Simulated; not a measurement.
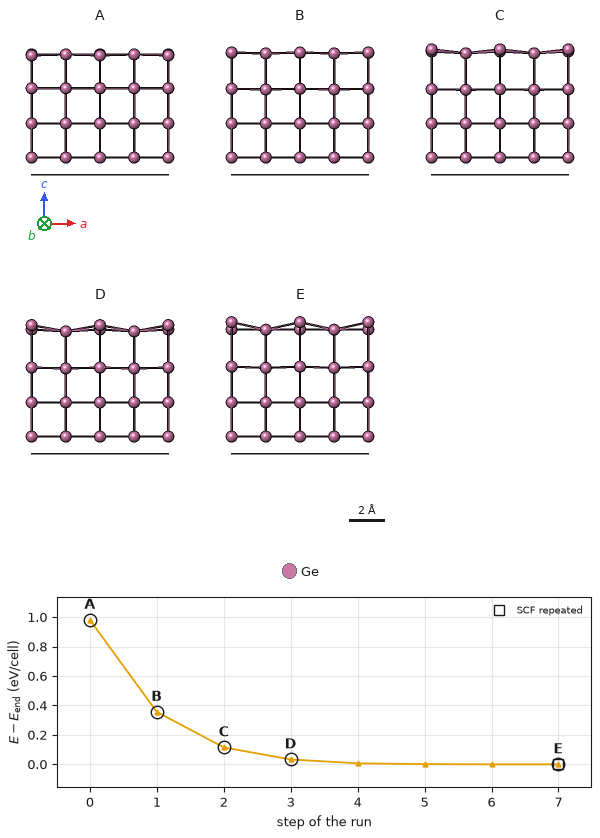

Frames of a constrained relaxation of a slab of composition Ge (cut from the Fd-3m phase), marked on the history of the run. Style: ball-and-stick. Shown: the 2 × 1 repeat of the cell, outlined in the plane, without the vacuum, along the b axis.

Case: Ge put at a hollow Ge-Ge-Ge site. The slab is the (1 1 0) face of Ge with Ge on it. 4 atoms are held fixed.

The calculation used DFT PBEsol, scalar-relativistic, plane waves, PAW.

The input:
```yaml
crystal:
  lattice:
    - [4.0133694117, 0.0, 0.0]
    - [0.0, 5.6757614529, 0.0]
    - [0.0, 0.0, 25.0200541176]
  atoms:
    - { symbol: Ge, position: [0.5, 0.0, 0.3397274826] }
    - { symbol: Ge, position: [0.0, 0.25, 0.3397274826] }
    - { symbol: Ge, position: [0.0, 0.5, 0.4199305348] }
    - { symbol: Ge, position: [0.5, 0.75, 0.4199305348] }
    - { symbol: Ge, position: [0.5, -0.0011780447, 0.5024610395] }
    - { symbol: Ge, position: [0.0, 0.2511780447, 0.5024610395] }
    - { symbol: Ge, position: [0.0, 0.5027853503, 0.5819181567] }
    - { symbol: Ge, position: [0.5, 0.7472146497, 0.5819181567] }
    - { symbol: Ge, position: [0.0, -0.0009284501, 0.5795200803] }
basis:
  ecutwfc: 420
kpoints:
  mp_grid: { grid: [7, 5, 1] }
hamiltonian:
  xc: pbesol
scf:
  occupations: { method: gaussian, width: 0.1 }
output:
  forces: true
  eigenvalues: true
  write_density: true
  write_potential: true
  elf: true
  volumetric_format: npy
relax:
  adjacent_minimum: "off"
  f_tol: 0.03
  max_steps: 70
  constraints: [{ sites: [0, 1, 2, 3] }]
efield:
  axis: 3
  dipole_correction: true
  ramp_width: 0.04
```

Launched with:
```bash
dft run input.yaml --threads 2 --pin off --max-ram 5120MiB --backend cpu --events-out ev --progress --plain --runs-dir out
```

Question: What happens along the run?

Answer: Over 6 accepted moves (7 points after the start) the energy falls by 0.982 eV per cell of the calculation. Largest force component left free by the constraints: 2.1 eV/Å at the start, 0.026 eV/Å at the end. 1 step only repeated the SCF at the same geometry. Ge9 moves most: 0.83 Å at 29° to the normal (+c side). The lattice vectors keep their values. Among the contacts that change: Ge6–Ge9 2.401 → 2.817 Å, Ge7–Ge9 2.860 → 2.500 Å, Ge6–Ge7 2.448 → 2.605 Å, Ge8–Ge9 2.465 → 2.607 Å. Bond angles that change, for instance: Ge6–Ge9–Ge8 111.4° → 94.1°, Ge5–Ge8–Ge9 69.0° → 81.9°, Ge3–Ge6–Ge9 177.8° → 168.4°. Cost: 3.5 min on 2 threads of Arm Neoverse V2, on a shared host, peak memory 1 GiB. From step 0 to 1: Ge9 moves most (0.19 Å), energy −0.625 eV per cell of the calculation. From step 1 to 2: Ge9 moves most (0.19 Å), energy −0.241 eV per cell of the calculation. From step 2 to 3: Ge9 moves most (0.19 Å), energy −82.0 meV per cell of the calculation. From step 3 to 7: Ge9 moves most (0.27 Å), energy −33.3 meV per cell of the calculation.

```csv
step,"E − E(0), meV/atom","largest force component, eV/Å",note
0,0.00,2.1268,
1,-69.45,1.2007,
2,-96.26,0.5531,
3,-105.37,0.1656,
4,-108.30,0.1334,
5,-108.92,0.0765,
6,-109.07,0.0261,
7,-109.07,0.0261,"same geometry, SCF repeated"
```

Limits of the set-up: the periodic images lie only 4.0 Å apart, so the values are limited by the cell's size.
